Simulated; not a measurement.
## Electronic structure of LaSi4Ni9 in real space

LaSi4Ni9, 56 atoms, a = 7.77 Å, b = 7.77 Å, c = 11.33 Å, α = 90.00°, β = 90.00°, γ = 90.00°.

Space group I4/mcm; computed without spin polarisation.

Theory: DFT PBEsol, scalar-relativistic, plane waves, PAW.

In a PAW calculation such maps are meaningful between the atoms, not at the nuclei.

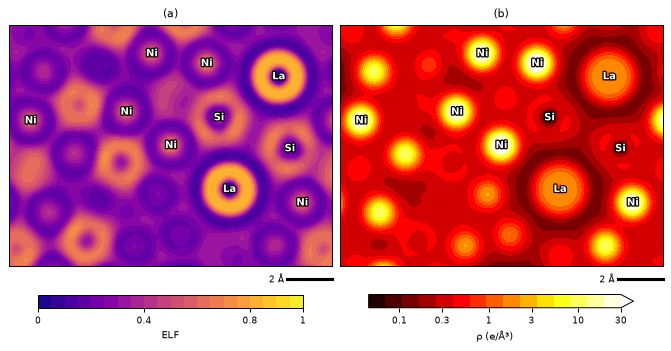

Figure 1. (a) electron localisation function; (b) valence charge density (pseudo) on the (111) plane of the conventional cell.

> What does the map show?

Atoms in the plane: La, Si and Ni.
Atoms just off the plane (Si, 0.5 Å away and Ni, 0.4 Å away) can leave unmarked features too.
La–Si (3.25 Å): the density is about 0.14 e/Å³ at the midpoint; the ELF peaks at about 0.55 in the valence shell of Si, 0.9 Å from its nucleus, and drops to about 0.10 between the two atoms; no localised pair shows between them.
Si–Ni (2.48 Å): the density is about 0.37 e/Å³ at the midpoint; the ELF peaks at about 0.65 in the valence shell of Si, 0.9 Å from its nucleus, and is about 0.45 at the midpoint.
Ni–Ni (2.50 Å): ρ at the midpoint is about 0.34 e/Å³; the ELF is about 0.25 at the midpoint; no localised pair shows between them.
Between the atoms the lowest density in this plane is 0.12 e/Å³.
The features right at La and Ni lie inside the PAW spheres, where the map follows smoothed inner orbitals and isn't to be read closely.

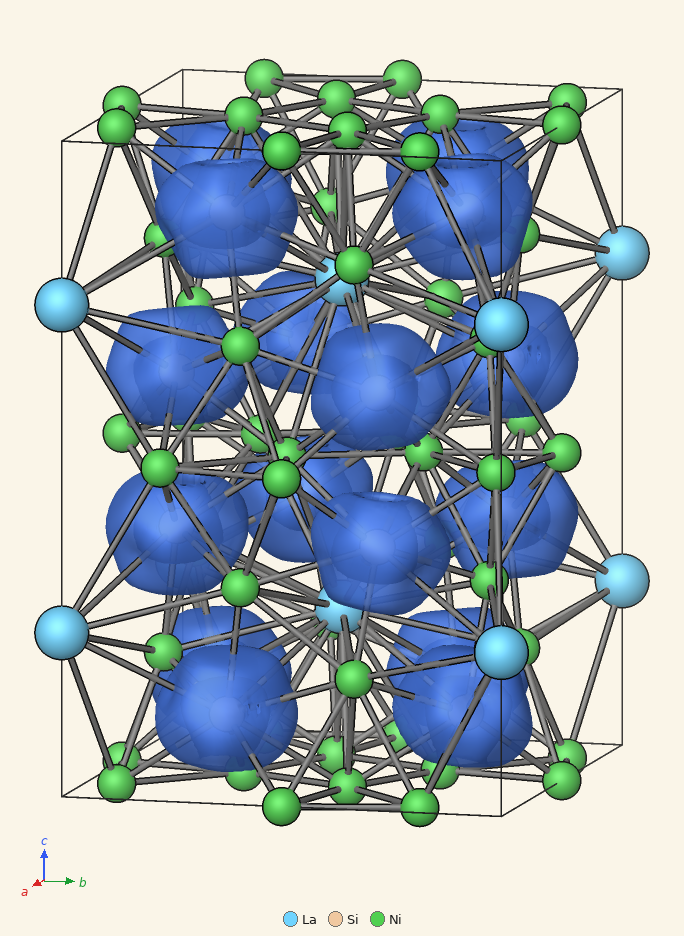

Figure 2. Isosurface of the ELF at 0.55 (blue), seen slightly off an axis. Core shells and regions of very low density are left out. Sticks mark near contacts.

> Describe the localisation domains.

The ELF exceeds this value in 16 regions wrapped around Si (the valence shell of each), counted in one cell of 56 atoms. Any copies at cell faces, edges or corners count once.


Si–Ni (2.29 Å): the ELF peaks at about 0.70 in the valence shell of Si, 0.9 Å from its nucleus, and is about 0.50 at the midpoint. Ni–Ni (2.36 Å): the ELF is about 0.25 at the midpoint; no localised pair shows between them.

> Does the calculation make it a metal, or give it a gap?

It has no gap at the Fermi level in this calculation.

A run of the PBEsol cell relaxation behind this (28 atoms in its input) needed 1.7 min of wall time on 8 threads of Intel Xeon 6975P-C (Granite Rapids), with a peak memory of 4.4 GiB. Command: `dft run input.yaml --threads 8 --pin off --max-ram 22528MiB --backend cpu --events-out ev --progress --plain --runs-dir out`. The host was shared, and the program was a development build.
